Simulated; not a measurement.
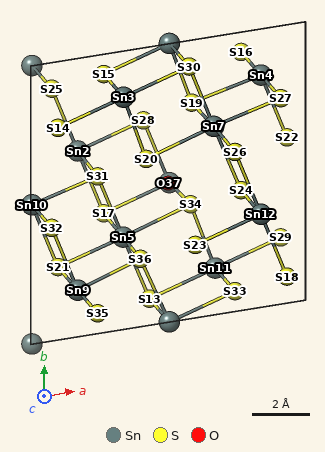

A defect cell of composition Sn12S24O, before the relaxation. Style: ball-and-stick. Shown: the cell of the calculation (origin shifted), along the c axis.

Case: O interstitial, charge +0, atoms relaxed at the host's cell.

Level of theory: DFT PBE, scalar-relativistic, plane waves, PAW.

Set-up: plane-wave cutoff 420 eV; k-point mesh 2 × 2 × 2; occupations gaussian; smearing width 0.01 eV; mesh shifted by (0.5, 0.5, 0.5); no spin polarisation; atoms relaxed in a fixed cell; force threshold 0.025 eV/Å; at most 45 steps.

```
Sn S O
1.0
    -7.40625    0.00000   -6.82768
     3.70312    6.41400   -6.82768
     3.70312   -6.41400   -6.82768
Sn S O
12 24 1
Direct
  0.83333 0.33333 0.83333
  0.50000 0.00000 0.50000
  0.66667 0.16667 0.16667
  0.16667 0.16667 0.66667
  0.66490 0.66442 0.67163
  0.33333 0.33333 0.33333
  0.99473 0.00991 0.00188
  0.83333 0.83333 0.33333
  0.50000 0.50000 0.00000
  0.33333 0.83333 0.83333
  0.00000 0.50000 0.50000
  0.16667 0.66667 0.16667
  0.76118 0.42785 0.59452
  0.42785 0.09452 0.26118
  0.59452 0.26118 0.92785
  0.09452 0.26118 0.42785
  0.59452 0.76118 0.42785
  0.26118 0.42785 0.09452
  0.91462 0.10774 0.76269
  0.74877 0.93196 0.09027
  0.42785 0.59452 0.76118
  0.26118 0.92785 0.59452
  0.92785 0.59452 0.26118
  0.09397 0.76482 0.92522
  0.40548 0.23882 0.57215
  0.07215 0.90548 0.23882
  0.23882 0.07215 0.90548
  0.73882 0.07215 0.40548
  0.23882 0.57215 0.40548
  0.90548 0.23882 0.07215
  0.57246 0.89726 0.75327
  0.40548 0.73882 0.07215
  0.07215 0.40548 0.73882
  0.91047 0.74324 0.57425
  0.57215 0.40548 0.23882
  0.72794 0.57637 0.90686
  0.82859 0.83231 0.82655
```

Where does the relaxation end?

The energy falls by 4.408 eV per cell of the calculation in 17 accepted moves (19 points after the start). The largest force component goes from 0.96 to 0.0015 eV/Å. 2 steps only repeated the SCF at the same geometry. The forces were under the threshold at step 15 (counted from 0), but the run went on from there. O37 moves most: 2.12 Å along [−3 2 0]. By element the largest moves are O 2.12 Å, S 0.22 Å, Sn 0.15 Å. The cell stays as it was. Among the contacts that change: S31–O37 2.744 → 1.503 Å, Sn1–S19 2.455 → 2.590 Å, Sn8–S20 2.694 → 2.589 Å, Sn7–S30 2.494 → 2.591 Å. New near contacts form, among them: S31–O37 (2.74 → 1.50 Å). Among the angles between lasting bonds that change: S22–Sn10–S31 92.4° → 85.5°, S17–Sn5–S31 91.5° → 85.5°, Sn2–S31–Sn5 88.9° → 93.7°. Cost: 17 min on 4 threads of Arm Neoverse V1, with other jobs on the host, peak memory 3.5 GiB.

History of the run:

| step | E − E(0), meV/atom | largest force component, eV/Å | note |
| --- | --- | --- | --- |
| 0 | 0.00 | 0.9559 |  |
| 1 | -6.07 | 0.4598 |  |
| 2 | -12.41 | 0.6742 |  |
| 3 | -20.41 | 1.3225 |  |
| 4 | -34.50 | 1.6348 |  |
| 5 | -50.46 | 1.4841 |  |
| 6 | -69.94 | 2.4471 |  |
| 7 | -78.61 | 3.8915 |  |
| 8 | -94.11 | 1.2810 |  |
| 9 | -102.66 | 0.9708 |  |
| 10 | -108.62 | 1.1467 |  |
| 11 | -112.47 | 0.8260 |  |
| 12 | -115.34 | 0.5400 |  |
| 13 | -117.39 | 0.3219 |  |
| 14 | -118.60 | 0.1665 |  |
| 15 | -119.10 | 0.0206 |  |
| 16 | -119.10 | 0.0204 | same geometry, SCF repeated |
| 17 | -119.11 | 0.0815 |  |
| 18 | -119.13 | 0.0015 |  |
| 19 | -119.13 | 0.0015 | same geometry, SCF repeated |

After the run, drawn alike:

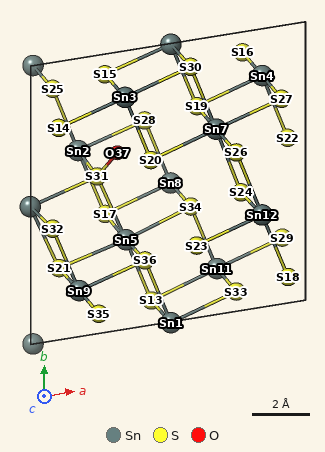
